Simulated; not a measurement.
## Ta$_{24}$SiN$_{24}$: single-point calculation (part 1 of 2)

- system: Ta$_{24}$SiN$_{24}$ (defect cell, 49 atoms in the cell)
- method: DFT PBE, scalar-relativistic, plane waves, PAW, spin-polarised

The structure derives from an entry of the Crystallography Open Database.

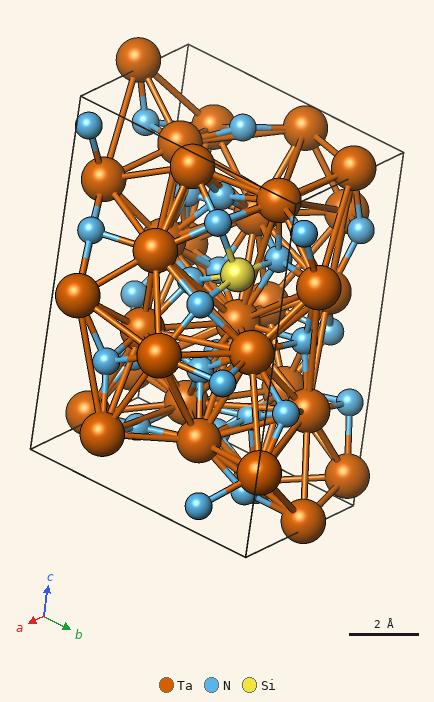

*The structure (ball-and-stick view of the cell of the calculation, seen slightly off an axis). An atom can appear more than once, as a periodic image.*

## Key numbers

| quantity | value |
| --- | --- |
| outcome | converged |
| electrons treated | 436 |
| free energy | −248234.5969 eV |
| Fermi energy | 22.545 eV |
| gap on the k-point mesh | none (metallic) |
| net moment of the cell | 0.00 μB |
| integrated absolute moment | 0.00 μB |
| largest force (length of the vector) | 1.326 eV/Å |
| hardware | 8 threads of Arm Neoverse V2, 24 GiB of memory available, shared host |
| wall time | 3.7 min (CPU time 29 min) |
| peak memory | 6 GiB |

## Notes

Spin–orbit coupling is left out, which matters for Ta.

## Input file
```yaml
crystal:
  lattice:
    - [-4.575, 2.641377, 4.94]
    - [4.575, -2.641377, 4.94]
    - [4.575, 7.924132, -4.94]
  atoms:
    - { symbol: Ta, position: [0.1129037234, 0.0041863323, 0.101502107] }
    - { symbol: Ta, position: [0.6319137187, 0.565112547, 0.1439838037] }
    - { symbol: Ta, position: [0.4125949134, 0.9225504241, 0.3057482939] }
    - { symbol: Ta, position: [0.0008520947, 0.500987969, 0.4187583407] }
    - { symbol: Ta, position: [0.7615986688, 0.7956435605, 0.4821339101] }
    - { symbol: Ta, position: [0.4467126528, 0.2082825879, 0.574464868] }
    - { symbol: Ta, position: [0.2802731041, 0.5203443033, 0.7209181243] }
    - { symbol: Ta, position: [0.7029801997, 0.0217862863, 0.7274523054] }
    - { symbol: Ta, position: [0.484544026, 0.2354433756, 0.8636378293] }
    - { symbol: Ta, position: [0.0539901952, 0.8124854247, 0.7837606323] }
    - { symbol: Ta, position: [0.8541670255, 0.2390167324, 0.0948316717] }
    - { symbol: Ta, position: [0.1783659724, 0.6366143972, -0.0162269466] }
    - { symbol: Ta, position: [0.3310236684, 0.3564872137, 0.1432301887] }
    - { symbol: Ta, position: [0.8233153896, 0.9305435886, 0.1924649064] }
    - { symbol: Ta, position: [0.6518617763, 0.2608645745, 0.3683732922] }
    - { symbol: Ta, position: [0.0565807008, 0.6519358559, 0.2329005302] }
    - { symbol: Ta, position: [1.0150080821, 0.117055013, 0.4734088017] }
    - { symbol: Ta, position: [0.3866930642, 0.554463823, 0.440576994] }
    - { symbol: Ta, position: [0.2727539313, 0.880928054, 0.6085700581] }
    - { symbol: Ta, position: [0.8745787615, 0.3648454846, 0.6558908962] }
    - { symbol: Ta, position: [0.6948790431, 0.7915311646, 0.9023400879] }
    - { symbol: Ta, position: [0.1003178121, 0.204413752, 0.8430015991] }
    - { symbol: Ta, position: [0.811410938, 0.4463144167, -0.0898719704] }
    - { symbol: Ta, position: [0.4352139852, -0.0174216206, 0.014202514] }
    - { symbol: "N", position: [0.3985671537, 0.1269229413, 0.2124870586] }
    - { symbol: "N", position: [0.9433643909, 0.7400542698, 0.057454122] }
    - { symbol: "N", position: [0.712032506, -0.0390623727, 0.3531811756] }
    - { symbol: "N", position: [0.1502675269, 0.3799272582, 0.2640572891] }
    - { symbol: "N", position: [0.0162975147, 0.7999149666, 0.4339796827] }
    - { symbol: "N", position: [0.5981769926, 0.4166271242, 0.5466854393] }
    - { symbol: "N", position: [0.4796400436, 0.7321281364, 0.6868003793] }
    - { symbol: "N", position: [0.8907237539, 0.080725973, 0.6286220533] }
    - { symbol: "N", position: [0.5430877721, 0.4739951756, 0.7954690496] }
    - { symbol: "N", position: [0.294986463, -0.0092591975, 0.8202204979] }
    - { symbol: "N", position: [0.0554368219, 0.3861408722, 0.0283948345] }
    - { symbol: "N", position: [0.5543358947, 0.7597907648, 0.0480633989] }
    - { symbol: "N", position: [0.342226889, 0.6479029939, 0.1943296602] }
    - { symbol: "N", position: [0.8752606956, 0.2212544748, 0.2983464813] }
    - { symbol: "N", position: [0.6159291572, 0.5207903297, 0.3282549905] }
    - { symbol: "N", position: [0.1422931429, 0.9822215798, 0.3075910799] }
    - { symbol: "N", position: [0.2325748561, 0.374648022, 0.5089859068] }
    - { symbol: "N", position: [0.4809320075, 0.8950315461, 0.5050725604] }
    - { symbol: "N", position: [0.2387840037, 0.1924155648, 0.6728463663] }
    - { symbol: "N", position: [0.9078358229, 0.6069383291, 0.5824422349] }
    - { symbol: "N", position: [0.9244173495, 1.0205476228, 0.9119980486] }
    - { symbol: "N", position: [0.3460483399, 0.437713049, 0.9491949567] }
    - { symbol: "N", position: [-0.1234208171, 0.6200087666, -0.1870139874] }
    - { symbol: "N", position: [0.574518599, 0.2637026189, 0.081903578] }
    - { symbol: Si, position: [0.6969043804, 0.6589420064, 0.6515990315] }
magnetization:
  spin_polarized: true
basis:
  ecutwfc: 420
  fft_grid_basis: typed
kpoints:
  mp_grid: { grid: [2, 2, 2] }
hamiltonian:
  xc: pbe
  pseudopotentials: { kind: paw }
scf:
  occupations: { method: gaussian, width: 0.05 }
  n_extra_bands: 18
output:
  forces: true
  stress: false
  eigenvalues: true
  bader: false
  write_density: false
  volumetric_format: npy
  populations: true
  band_densities:
    - { e_range: [-0.25, 0.25] }
    - { e_range: [-1.2, 0.0] }
    - { e_range: [0.0, 1.2] }
  dos:
    e_range: [-30, 8]
    de: 0.02
    method: { smearing: { sigma: 0.03, scheme: gaussian } }
    projected: { site_lists: { "N": ["N"], Si: [Si], Ta: [Ta] } }
checkpoint:
  read: start.run
  write: ck
  compress: false
  write_wavefunctions: false
  write_every: 100000
```

Command:
```bash
dft run input.yaml --threads 8 --pin off --max-ram 16384MiB --backend cpu --events-out ev --progress --plain --runs-dir out
```

## The program's output
```
Warning: checkpoint.read: spin seed differs: saved f89b8eac3ade…, current 4e2197ed297b…; the loaded state replaces the seed-built initial guess (but the starting_ns of a DFT+U solve that opens without the state's occupation matrices), so the run may converge into the producing seed's basin, or, where the symmetry group that follows from this deck's starting moments and starting_ns does not hold the saved magnetisation, lose that magnetisation at its first build. Where atoms have moved since the state was saved, this difference can also decide whether moments are moved with them. A self-consistent run of this deck without the state starts from its starting moments and, under a DFT+U term, its starting_ns
scf.n_extra_bands = 18 over 218 filled bands (N_el = 436.0): the run solves 236 bands
Engine: dft, aarch64-unknown-linux-gnu
Pseudopotentials: kind: paw
Pseudopotential: Ta, paw, valence charge 13, recommended cutoff 420 eV (normal), Ta.paw
Pseudopotential: N, paw, valence charge 5, recommended cutoff 420 eV (normal), N.paw
Pseudopotential: Si, paw, valence charge 4, recommended cutoff 420 eV (normal), Si.paw
Functional definition: PBE
  parameter kappa = 0.804
  parameter beta = 0.06672455060314922
  exchange = pbe_x(kappa = kappa, mu = beta*pi^2/3)
  correlation = pbe_c(beta = beta)
Crystal: 49 atoms, lattice volume = 477.572 Å³
Basis set: ecut = 420 eV, 9363 PW (Γ), exchange–correlation on 100×100×144 points (8 copies of the dense FFT grid, shifted against one another)
Bands: 236, of which v1, the nominal top of the filled ones, is band 218 counted from 1 (217 counted from 0)
Symmetry: 1 space group operations
Space group: P1 (ITA 1), of the structure as read, at distance tolerance 7.8e-5 Å
k-points: 8
Non-local potential: Ta, projectors of the file, l = 0: 3, l = 1: 2, l = 2: 2, l = 3: 1
Non-local potential: N, projectors of the file, l = 0: 2, l = 1: 2, l = 2: 1
Non-local potential: Si, projectors of the file, l = 0: 2, l = 1: 2, l = 2: 2
PAW form: soft (Blöchl's): semilocal exchange-correlation on the pseudo side does not see the compensation charge
PAW one-centre angular grid: Ta, 590 points (default); XC on 64 Gauss nodes
PAW one-centre angular grid: N, 110 points (default); XC on 64 Gauss nodes
PAW one-centre angular grid: Si, 110 points (default); XC on 64 Gauss nodes
Initial density: read from a saved state, or passed on in memory by an earlier SCF of this step, an earlier step, the calling program or the single point that the run made first
Stability of the state it starts from, as read at its close in the collinear treatment: not read negative (Ritz values of 1 − χ₀K, real part plus size of imaginary part, from 1.3 to 1.3, by its mixing steps under no symmetry); its run was given moments
Initial wavefunctions: pseudopotential atomic-orbital guess
Functional: x = pbe(κ = 0.804, μ = 0.2195149727645171), c = pbe(β = 0.06672455060314922)
iter 1 solved again at ethr=2.91e-7 eV; its pass at ethr=3.10e-3 eV (dr2=1.27e-3 eV) is discarded
SCF iter   1: F=—  HF=-248234.596758 eV  |F-HF|=—  |Δ(HF+E_count)|=         —  Δρ=1.70e-6 (↑1.70e-6 ↓1.69e-6)  dr2=5.06e-8  dr2_m=8.03e-13  M=-0.000 μB ∫|m|=0.000 μB  β_m=0.30  ethr=2.91e-7  ⟨swp⟩=4.0  Hψ=25576  notcnv=0
eigensolver tolerance schedule: the retry pair's looser diagonalisation over-reported the residual by 25072.79 of it (diagonalisation noise at an unbounded share of the residual, at the tolerance the schedule requests for it); recorded, not acted on — ethr = c·dr2/N_el stays at c = 1.0e-1
preconditioner: auto → Kerker (q_TF=auto, 2.687 Å⁻¹)  [metal: Δε(μ)=0.031 eV  Ē_g=8.432 eV  σ=0.050 eV  W_gap=0.34  n_scr=154 (ndim 8)  ℏωp=26.5 eV  f_vac=0.000  D(μ)=17.25/eV (n_scr^D=134)]
spin=Collinear: Kerker preconditioning applied to the charge; magnetization (m = ρ↑ − ρ↓) channel mixes plain (no charge-response kernel on spin).
SCF iter   2: F=—  HF=-248234.596862 eV  |F-HF|=—  |Δ(HF+E_count)|=   1.03e-4  Δρ=7.15e-7 (↑7.08e-7 ↓7.15e-7)  dr2=1.07e-8  dr2_m=3.89e-13  M=-0.000 μB ∫|m|=0.000 μB  β_m=0.26  ethr=1.16e-11  ⟨swp⟩=9.6  Hψ=16628  notcnv=0
SCF iter   3: F=-248234.596862 eV  HF=-248234.596862 eV  |F-HF|=3.99e-9  |Δ(HF+E_count)|=   1.25e-9  Δρ=4.72e-7 (↑4.67e-7 ↓4.72e-7)  dr2=5.29e-9  dr2_m=3.00e-13  M=-0.000 μB ∫|m|=0.000 μB  ethr=2.44e-12  ⟨swp⟩=1.0  Hψ=7632  notcnv=0
SCF 1 converged in 3 iterations: F = -248234.596862 eV  dr2 = 5.29e-9
  greatest PAW one-centre occupation: 1.000 electrons in one spin orbital (limit 2), on the Ta atom at site 23 (counted from 0), in its partial waves of l = 0
NSCF: frozen V_eff on 8 k-points
SCF converged after 3 iterations
Magnetization: -0.0000 μB (218.0000 up, 218.0000 down)
Absolute magnetization: 0.0000 μB (∫|ρ↑−ρ↓|, with the PAW one-centre terms)
Spin contamination: 0.0000 ħ² per cell (⟨S²⟩ above its minimum at these occupations)
Per-site moments (μB) at R_I (Å): [(-1.0690448899446072e-9, 0.8178234632589108), (-2.751126377969433e-9, 0.8194422004227602), (-6.649989815627548e-10, 0.7756278460576882), (-9.941484561272568e-9, 0.8102179404506976), (-7.15069418879708e-9, 0.839471657793514), (5.362923353543459e-9, 0.8063211693130589), (-3.939837876951039e-8, 0.7852964453379006), (-2.1565400451747622e-8, 0.8447735838266676), (3.9150026039791e-9, 0.8109667936214203), (4.593611883609037e-9, 0.8037928652688668), (-4.606988175223104e-9, 0.8279181474440003), (-5.831290620504687e-9, 0.8094558036381935), (-1.047789238468507e-8, 0.8202120330563395), (-1.556764396838592e-8, 0.8143823990024506), (-1.169795459656574e-8, 0.7975445775254021), (-3.237729420993314e-8, 0.8513887387437665), (-5.265439407101332e-9, 0.8441025136434174), (8.702167900766325e-8, 0.830849112486486), (-7.07165748424162e-9, 0.8304406032298491), (8.387755806777401e-8, 0.8242041713679463), (7.906611264636147e-8, 0.8644922363081716), (-9.735799602552627e-9, 0.8594193403715721), (-4.773121696509244e-9, 0.8102748192528925), (-2.058060228976536e-8, 0.8062235647709146), (4.565581140117708e-9, 0.7975445775254021), (-1.6011456903349518e-8, 0.8369556376799152), (3.0057510173306363e-10, 0.839471657793514), (-5.104384864110744e-8, 0.830849112486486), (-1.2398918465729232e-8, 0.8310040331912144), (-4.332869022452957e-8, 0.6973039760703377), (-4.799379788388483e-8, 0.7427773723117965), (-3.315784214680861e-8, 0.8242041713679463), (-2.5921228545299242e-8, 0.7852964453379006), (3.4225352392295306e-10, 0.8037928652688668), (-9.568530847198678e-9, 0.8102748192528925), (-2.8619341905927468e-8, 0.8062235647709146), (-8.194373396504904e-9, 0.7756278460576882), (-1.1127322164564469e-9, 0.8102179404506976), (-2.7559233933216214e-8, 0.8436854383071645), (5.148844538073736e-9, 0.8393753028131331), (-2.8676916464824235e-8, 0.8287880764493365), (-2.1671316478481878e-8, 0.8449559425514003), (-4.1086213001175786e-9, 0.8441025136434174), (-3.478166114726885e-8, 0.782591532560505), (-2.763061205265315e-8, 0.8438690281515449), (-8.084559181569347e-9, 0.8094558036381935), (-5.238164042739468e-8, 0.7744352958081842), (1.695993248656756e-9, 0.8230646321295702), (1.562928459081148e-8, 0.6973039760703377)]
Free energy (F): -248234.596862 eV
Harris-Foulkes:  -248234.596862 eV  (|F-HF|=3.99e-9)
Internal energy: -248234.575294 eV  (E = F + TS)
E sigma→0 (E₀):  -248234.586078 eV
Entropy (-TS):   -0.021567 eV (-0.440 meV/atom)
Fermi energy:    22.544951 eV
--- Per-component energies (eV) ---
  E_band       = -272.951795
  E_kinetic    = 12339.737298
  E_local      = -13901.297103  (includes V_loc(G=0)·N_el)
  E_nonlocal   = 1541.835648
  E_hartree    = 4959.915584
  E_xc         = -6854.287475
  E_vxc        = -6929.748820  (∫ρ·V_xc dr)
  E_paw        = -205143.234931  (= ΣΔE_a)
  E_vpaw       = -3243.317166  (= ΣTr[D̂ρ^β])
  E_aug_tail   = 0.005935  (compensation charges beyond the density's cutoff)
  E_ewald      = -41177.250249
  E_smearing   = -0.021567  (= −TS)
  E_closure    = 0.000000  (closes the sum)
  Σ components = -248234.596862   (vs F -248234.596862, Δ=0.00e0)
--- Forces (eV/Å), atoms counted from 1 ---
  atom   1  Ta     0.16809589    -0.02710405     0.37341738
  atom   2  Ta     0.21986464    -0.26023833    -0.43060902
  atom   3  Ta     0.03868384     0.22661131    -0.12578120
  atom   4  Ta    -0.07199512     0.07203443     0.30791440
  atom   5  Ta     0.16491610     0.23157730    -0.17762213
  atom   6  Ta     0.11815810     0.34101067    -0.10209470
  atom   7  Ta    -0.18483824     0.04857728    -0.14146663
  atom   8  Ta     0.27268559     0.05756616     0.10001905
  atom   9  Ta    -0.05289027    -0.04913754     0.04600359
  atom  10  Ta    -0.17671812     0.19051572     0.50149324
  atom  11  Ta    -0.16832485     0.01298679     0.07287710
  atom  12  Ta    -0.50699290    -0.30267663    -0.37791063
  atom  13  Ta     0.05710451     0.22690199     0.36293857
  atom  14  Ta    -0.15815027    -0.25013593    -0.08857246
  atom  15  Ta     0.09299449    -0.09950628    -0.14052169
  atom  16  Ta    -0.42883022    -0.20816470     0.11129546
  atom  17  Ta     0.00578430    -0.08988098     0.09665436
  atom  18  Ta     0.08236706     0.12704234     0.20895946
  atom  19  Ta     0.07019194     0.04280099     0.02120540
  atom  20  Ta     0.29480035     0.27528959    -0.18092507
  atom  21  Ta     0.17881735     0.48223559    -0.33019475
  atom  22  Ta     0.06399617     0.15061097     0.17026348
  atom  23  Ta    -0.09024751     0.05367130    -0.00726641
  atom  24  Ta    -0.04033713     0.10682243    -0.02626549
  atom  25  N     -0.17996080    -0.07107539    -0.28417778
  atom  26  N      0.17690258    -0.21760863    -0.22372030
  atom  27  N      0.23913015     0.09526583    -0.05687202
  atom  28  N      0.10392807    -0.04863776     0.10814575
  atom  29  N     -0.00459142     0.03551441     0.00165052
  atom  30  N     -0.19569734    -0.19856412     0.19001724
  atom  31  N     -0.13677964     0.03112532     0.15264725
  atom  32  N      0.04426260    -0.11925658    -0.03145925
  atom  33  N     -0.06268491    -0.22550528    -0.12344540
  atom  34  N      0.21133033    -0.13693497     0.00564559
  atom  35  N      0.22813487     0.09607922    -0.22157865
  atom  36  N     -0.24539666     0.19357999     0.28026297
  atom  37  N      0.16849103    -0.28150658     0.12811443
  atom  38  N     -0.00613263     0.15955508     0.03149749
  atom  39  N      0.04949881    -0.20787250    -0.20071660
  atom  40  N     -0.06909814     0.27929624     0.26322717
  atom  41  N      0.00044864    -0.04272570     0.05105385
  atom  42  N     -0.04157789     0.07979449     0.19661971
  atom  43  N     -0.02066034     0.05524353    -0.02669348
  atom  44  N     -0.20912536     0.03117123    -0.36099616
  atom  45  N     -0.28729817    -0.05665702    -0.20463741
  atom  46  N      0.27642530     0.26954781     0.04510837
  atom  47  N      0.52600850    -1.21359657     0.09581993
  atom  48  N      0.07892119    -0.04717879     0.00351977
  atom  49  Si    -0.59360006     0.18152631    -0.06285352
  max |Σ_I F_I| component: 1.44e-5 eV/Å
--- Band table (eV; the first three rows and the last of 16) ---
```
